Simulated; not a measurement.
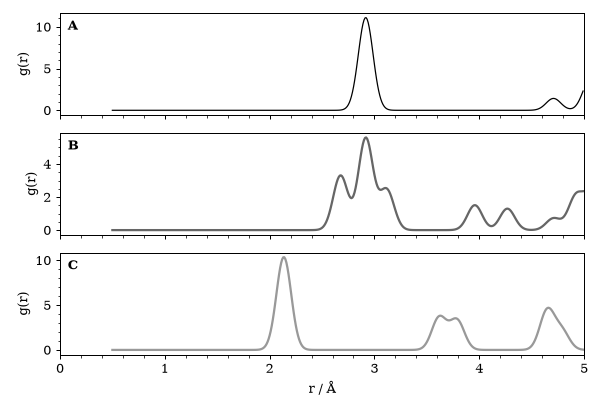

Calculated partial radial distribution functions of Ti2O, each distance broadened by a Gaussian of σ = 0.07 Å. Structure used: a calculation's input that goes back to an entry of the Crystallography Open Database (an earlier step may have relaxed or displaced it).

```cif
data_structure
_symmetry_space_group_name_H-M 'P-3m1'
_symmetry_Int_Tables_number 164
_cell_length_a 2.9194
_cell_length_b 2.9194
_cell_length_c 4.7130
_cell_angle_alpha 90.000
_cell_angle_beta 90.000
_cell_angle_gamma 120.000
_cell_volume 34.79
loop_
_atom_site_label
_atom_site_type_symbol
_atom_site_symmetry_multiplicity
_atom_site_Wyckoff_symbol
_atom_site_fract_x
_atom_site_fract_y
_atom_site_fract_z
_atom_site_occupancy
Ti1 Ti 2 d 0.66667 0.33333 0.27874 1
O1 O 1 a 0.00000 0.00000 0.00000 1
```

Q: The panels are unlabelled. Name the pair for each.

A: panel A is O–O (first distance 2.92 Å); panel B is Ti–Ti (first distance 2.68 Å); panel C is Ti–O (first distance 2.14 Å).

Q: Give the first two coordination shells of each pair (distances closer than 0.12 Å counted as one shell; neighbours averaged over all atoms of the first element).

A:
```csv
pair,first shell (Å),neighbours in it,second shell (Å),neighbours in the second
O–O,2.92,6 O per O,4.71,2
Ti–Ti,2.68,3 Ti per Ti,2.92,6
Ti–O,2.14,3 O per Ti,3.62,3
```

A run of the PBE single point behind this (3 atoms in its input) took 15 s of wall time on one thread of Arm Neoverse V1, with a peak memory of 0.44 GiB. Command: `dft run input.yaml --threads 1 --pin off --max-ram 2560MiB --backend cpu --events-out ev --progress --plain --runs-dir out`. The host was shared with other jobs. The program was a development build.
